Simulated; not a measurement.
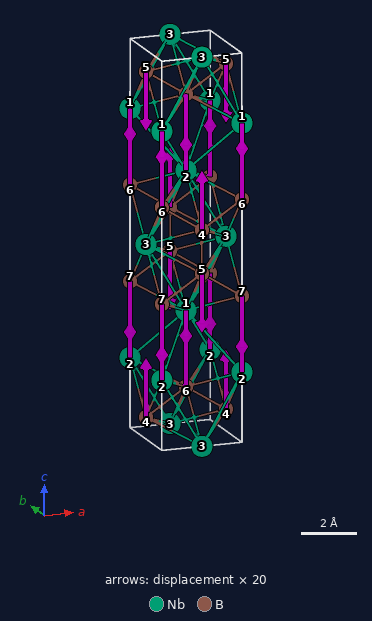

This is a relaxation of a crystal of Nb3B4 (set up in Immm) (coarse preliminary run). The starting structure is drawn; purple arrows show the displacements (the part carried along by the change of the cell is left out), magnified 20 times.

A ball-and-stick model of the conventional cell (2 times the calculation's cell), seen slightly off an axis. Lengths and directions refer to the drawn axes.

These are results of DFT PBE, scalar-relativistic, plane waves, PAW, not measurements. Settings: plane-wave cutoff 420 eV; k-point mesh 8 × 8 × 8; occupations gaussian; smearing width 0.1 eV; no spin polarisation; cell and atoms relaxed; force threshold 0.04 eV/Å; at most 70 steps.

Question: Atoms of which element are displaced furthest, and by how much?

Answer: Boron: up to 0.12 Å, against 0.07 Å for niobium.

Question: Describe the change and its energy.

Answer: The largest moves relative to the cell, 0.12 Å, are those of B6 and B7. B6 goes along +c. By element the largest moves are B 0.12 Å, Nb 0.07 Å. The drawn cell changes as follows: a 3.137 → 3.150 Å (+0.4 %), b 3.305 → 3.311 Å (+0.2 %), c 14.820 → 14.117 Å (−4.7 %); the volume changes by −4.2 %. Near-neighbour distances that change, for instance: Nb1–B6 2.905 → 2.578 Å, B4–B5 1.660 → 1.812 Å, Nb1–Nb2 3.082 → 2.931 Å, Nb1–B5 2.471 → 2.377 Å. The space group stays Immm (No. 71). Over 4 accepted moves (5 points after the start) the energy falls by 83.6 meV per atom. Largest force component: 2.7 eV/Å at the start, 0.013 eV/Å at the end. Pressure: −7.15 GPa at the start and −0.04 GPa at the end. The SCF was repeated once at an unchanged geometry on a basis and grid sized afresh for the cell, which shifted the energy by 0.3 meV per atom at most. Cost: 2.9 min on 1 thread of Intel(R) Xeon(R) Processor @ 2.50GHz (Skylake/Cascade Lake), with other jobs on the host, peak memory 0.49 GiB.
